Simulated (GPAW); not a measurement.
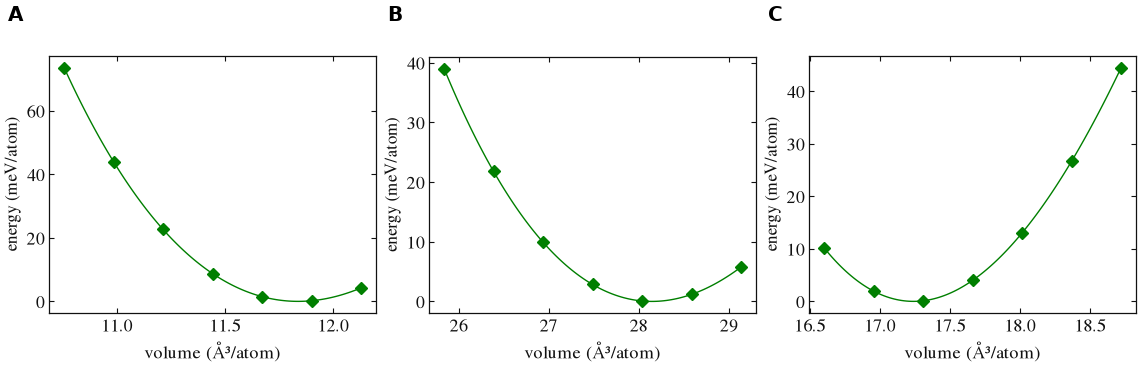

Each panel shows the energy against volume for one of these solids: GaN, F-43m (No. 216); InAs, F-43m (No. 216); TiAs, P6_3/mmc (No. 194).

Method: PAW DFT in plane waves, on a grid or in atomic orbitals, no spin polarisation; energies at scaled volumes of the given cell, shape and fractions fixed, counted from the fit's minimum, third-order Birch-Murnaghan fit (GPAW 26.7.0). Level: PBEsol.

> Which panel belongs to which solid?

A is GaN (energy from 0.21 meV/atom to 73.58 meV/atom, V0 11.84 Å³/atom, B0 199 GPa); B is InAs (energy from 0.07 meV/atom to 38.98 meV/atom, V0 28.15 Å³/atom, B0 56.5 GPa); C is TiAs (energy from 0.09 meV/atom to 44.46 meV/atom, V0 17.24 Å³/atom, B0 130 GPa).

For TiAs, limits of the calculation: the atomic fractions, and in a volume scan the shape, are frozen while scaling, which makes layered, chain and framework solids too stiff.

Cost: 3 timed runs behind this (PBEsol equation of state; inputs of 2 to 4 atoms) needed 35 s to 3.4 min of wall time each, on 1 to 4 threads or MPI ranks of various Arm Neoverse and Intel Xeon processors. The hosts were shared, so the times are rough.
